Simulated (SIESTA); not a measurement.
**Te: 7 runs along one coordinate**

System: Te (3 atoms in the cell).
Method: Kohn-Sham DFT of a periodic cell, LDA, PseudoDojo 0.4 standard, converted to PSML, no spin polarisation (SIESTA 5.4.2).

The 7 runs differ only in the geometry, by an even scaling of the cell at fixed fractional positions. The structure derives from an entry of the Crystallography Open Database.

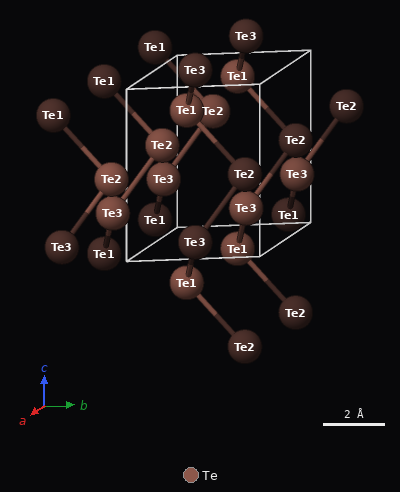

Figure 1. The structure of run 4 (ball-and-stick view of the cell of the calculation, repeated 2 × 1 × 1, seen slightly off an axis; neighbours outside the cell are drawn fainter; atoms are numbered from 1 in the order of the input). An atom can appear more than once, as a periodic image.

## Input of run 4
```
SystemName                      Tellurium
SystemLabel                     Te
NumberOfSpecies                 1
NumberOfAtoms                   3
%block ChemicalSpeciesLabel
  1  52 Te
%endblock ChemicalSpeciesLabel

LatticeConstant                 1.0 Ang
%block LatticeVectors
     4.4540000000     0.0000000000     0.0000000000
    -2.2270000000     3.8572771485     0.0000000000
     0.0000000000     0.0000000000     5.9240000000
%endblock LatticeVectors
AtomicCoordinatesFormat         Fractional
%block AtomicCoordinatesAndAtomicSpecies
     0.7310000000     0.7310000000     0.0000000000  1  Te
     0.0000000000     0.2690000000     0.6666666667  1  Te
     0.2690000000     0.0000000000     0.3333333333  1  Te
%endblock AtomicCoordinatesAndAtomicSpecies

%block kgrid.MonkhorstPack
    7   0   0  0.0
    0   7   0  0.0
    0   0   5  0.0
%endblock kgrid.MonkhorstPack
XC.Functional                   LDA
XC.Authors                      PW92
PAO.BasisSize                   DZP
PAO.EnergyShift                 0.003 Ry
Mesh.Cutoff                     500 Ry
OccupationFunction              FD
ElectronicTemperature           0.05 eV
MaxSCFIterations                120
SCF.MustConverge                false
SCF.Mixer.Method                Pulay
SCF.Mixer.Weight                0.25
SCF.Mixer.History               8
SCF.DM.Tolerance                5.0e-05
SCF.H.Tolerance                 1.0e-03 eV
WriteForces                     true
Charge.Mulliken                 end
%block PAO.Basis
  Te 4
  n=5 0 2
    5.613 0.000
  n=5 1 2
    7.253 0.000
  n=4 2 2
    3.260 0.000
  n=5 2 1
    7.253
%endblock PAO.Basis
```

Command:
```bash
siesta < Te.fdf > Te.out 2>&1
```

Run 3 differs from it as follows:
```diff
-     4.4540000000     0.0000000000     0.0000000000
-    -2.2270000000     3.8572771485     0.0000000000
-     0.0000000000     0.0000000000     5.9240000000
+     4.4241064818     0.0000000000     0.0000000000
+    -2.2120532409     3.8313886024     0.0000000000
+     0.0000000000     0.0000000000     5.8842404128
```

## Results, with one run withheld

| run | volume per atom (Å³) | free energy per atom, from the lowest run given (meV) | pressure (GPa) | gap on the mesh (eV) |
| --- | --- | --- | --- | --- |
| 1 | 31.890 | 12.24 | 2.79 | 0.54 |
| 2 | 32.568 | 3.23 | 1.50 | 0.54 |
| 3 | 33.247 | ? | ? | ? |
| 4 | 33.925 | 0.00 | −0.65 | 0.55 |
| 5 | 34.604 | 4.75 | −1.57 | 0.56 |
| 6 | 35.282 | 13.17 | −2.38 | 0.56 |
| 7 | 35.961 | 24.85 | −3.11 | 0.56 |

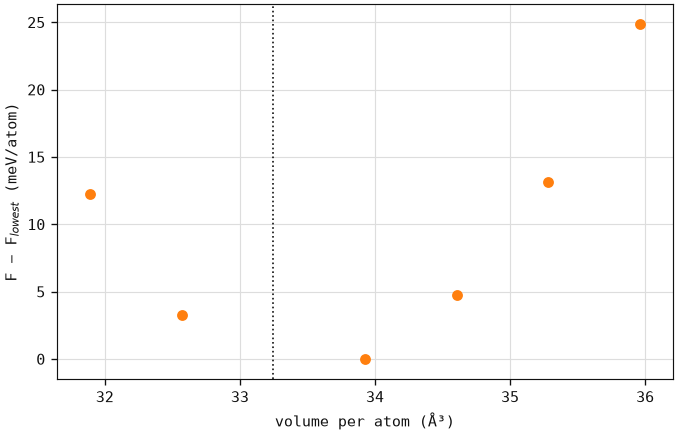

Figure 2. Free energy per atom of the runs given; the dotted line marks run 3.

What should run 3 give?

A cubic polynomial in V^(−2/3) (the Birch–Murnaghan form), fitted to the 6 runs given, misses them by at most 0.01 meV per atom. With x = V^(−2/3) − 0.09531 Å⁻², it reads F = 0.26102 − 2483.6 x + 1.2885e+06 x² + 3.5927e+06 x³ (meV per atom). At run 3 it gives −0.67 meV per atom, and the run itself gives −0.67. The slope of the fit gives a pressure −dF/dV of 0.36 GPa there, and the run prints 0.36 GPa. The fit has its minimum at 33.478 Å³ per atom, where V d²F/dV² gives 51.2 GPa. Cell shape and fractional positions are held, so this is the stiffness under even scaling; the relaxed bulk modulus wasn't computed and can be far lower in a crystal of layers, chains or molecules like this one.

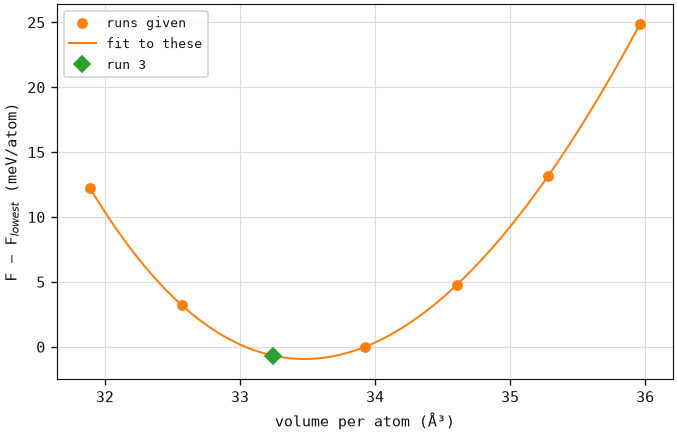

Figure 3. The fit and the withheld run.

## Some lines of the output (run 3)
```
[...]
outcell: Cell volume (Ang**3)        :     99.7406
stepf: Fermi-Dirac step function
siesta: Etot    =     -8539.915246
siesta: FreeEng =     -8539.915325
        iscf     Eharris(eV)        E_KS(eV)     FreeEng(eV)     dDmax    Ef(eV) dHmax(eV)
siesta: E_KS(eV) =            -8540.0448
siesta: E_KS - E_eggbox =     -8540.0448
siesta: Etot    =     -8540.044780
siesta: FreeEng =     -8540.044943
siesta:         Fermi =      -4.057144
siesta: Cell volume =         99.740647 Ang**3
    Orbital volume contribution        =           2.678109 eV
```

Notes: Points of doubt noted for this run: mulliken charges of long orbitals. With a small basis of atomic orbitals these values can differ much from converged plane-wave results.

Run times: 7 timed runs behind this (LDA single point; inputs of 3 atoms) took 15 to 16 s of wall time each (median 15 s), on one thread of Intel Xeon 6975P-C (Granite Rapids). The hosts were shared, so the times are rough.
